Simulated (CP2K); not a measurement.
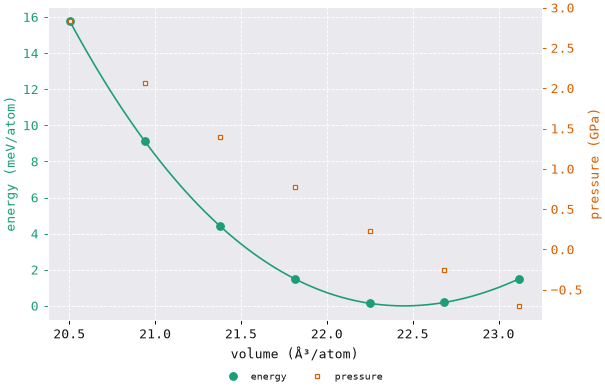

Figure. Energy and pressure against volume for NaCl, space group Fm-3m (No. 225).

A third-order Birch–Murnaghan fit gives V0 = 22.45 Å³/atom, B0 = 25.3 GPa and B′ = 4.6. The energy is 15.76 meV/atom at volume 20.50 Å³/atom and 1.50 meV/atom at 23.12 Å³/atom; the lowest computed point is at volume 22.25 Å³/atom (0.14 meV/atom). The pressure falls from 2.83 GPa at volume 20.50 Å³/atom to −0.70 GPa at 23.12 Å³/atom, and changes sign near 22.45 Å³/atom.

Computed with CP2K 2026.2: DFT in Gaussian orbitals with a plane-wave density, no spin polarisation; energies at scaled volumes of the given cell, shape and fractions fixed, counted from the fit's minimum, third-order Birch-Murnaghan fit. Level: PBEsol.

- k mesh: 8×8×8
- occupations: Fermi–Dirac
- smearing width: 0.05 eV
- potentials: GTH PBE with UZH TZVP basis
- density cutoff: 18370 eV
- program settings: ngrids 5, basis sets Cl TZVP-MOLOPT-PBE-GTH-q7, basis sets Na TZVP-MOLOPT-PBE-GTH-q9, cutoff ry 1350 Ry, rel cutoff ry 60 Ry

Cell as given: a = 3.951 Å, b = 3.951 Å, c = 3.951 Å, α = 60.00°, β = 60.00°, γ = 60.00°; 2 atoms.

Timing: the PBEsol equation of state behind this (2 atoms in its input) took 2.3 min (wall time) on one thread of Arm Neoverse V2. The host was shared with other jobs.
